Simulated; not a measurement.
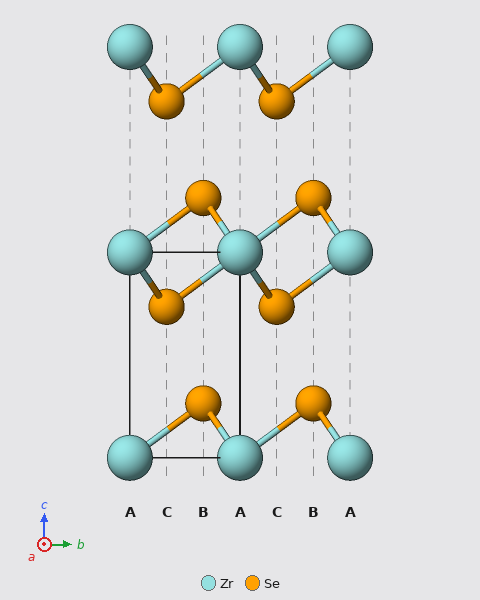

Projection along an edge of the hexagonal mesh, stacking direction c upwards. The dashed lines mark the three columns A (0, 0), B (1/3, 2/3) and C (2/3, 1/3). The sequence starts with the first layer at or above the cell's origin.

The compound is ZrSe₂, taken as the geometry relaxed with DFT PBE+D3(BJ), scalar-relativistic, plane waves, PAW.

### Give the sequence of layers in one repeat, with element and column.

Zr(A) – Se(B) – Se(C) (three layers in 6.04 Å).

### How are the Se layers alone stacked?

Se layers alone: BC, the hexagonal close-packed type.

### Which positions between or in the Se layers do the other atoms fill?

Zr: one octahedral site in each hexagonal cell. One of the two gaps between Se layers is empty, 2.84 Å wide.

### What short polytype symbol fits?

Polytype symbol 1T, the symbol of a layered MX2 polytype (number of slabs in the repeat and lattice).

The PBE+D3(BJ) cell relaxation behind this (3 atoms in its input) took 75 s on one thread of Arm Neoverse V2, with a peak memory of 0.47 GiB. The host was shared with other jobs. The program was a development build.
